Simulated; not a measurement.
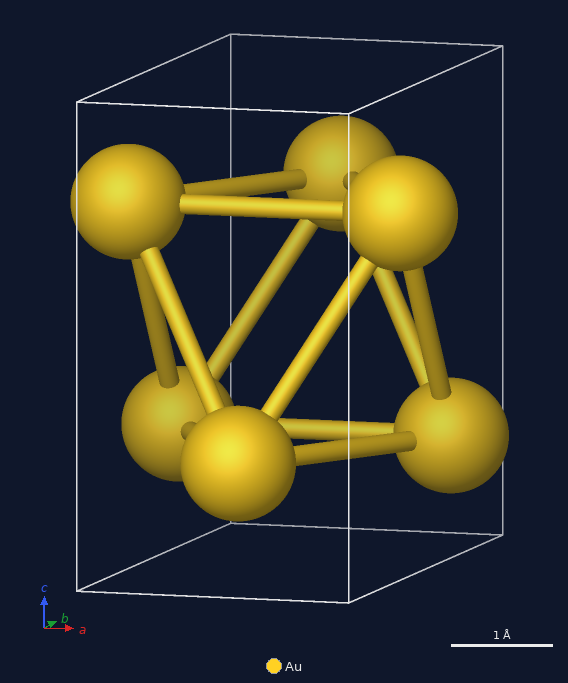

The image is a ball-and-stick drawing of a crystal, viewed slightly off an axis. Lines trace the edges of the conventional unit cell.

Edges and angles: a = 2.823 Å, b = 5.112 Å, c = 4.893 Å, α = 90.00°, β = 90.00°, γ = 90.00°.

Treated as bonds: Au–Au up to 3.16 Å (cut-off distances).

Q: How many atoms does the cell contain?

A: 4 (gold), counting shared atoms by their share.

Q: What lattice type does the structure have?

A: Base-centred orthorhombic.

Q: Identify the space group.

A: Cmcm (No. 63), with Au on 4c.

Q: Is the bonded network molecular, chain-like, layered or three-dimensional?

A: The bonds build a three-dimensional framework.

Origin of the cell: a structure listed in the Materials Project. Earlier steps of the study may have refined or changed the cell and positions. It was set up as input for a calculation with the program.

Timing: a run of the r2SCAN single point behind this (8 atoms in its input) was stopped at its time limit after 7.8 min of wall time on one thread of Intel Xeon at 2.5 GHz (Skylake/Cascade Lake), with a peak memory of 2.4 GiB. The host was shared, so the time is rough. The program was a development build.
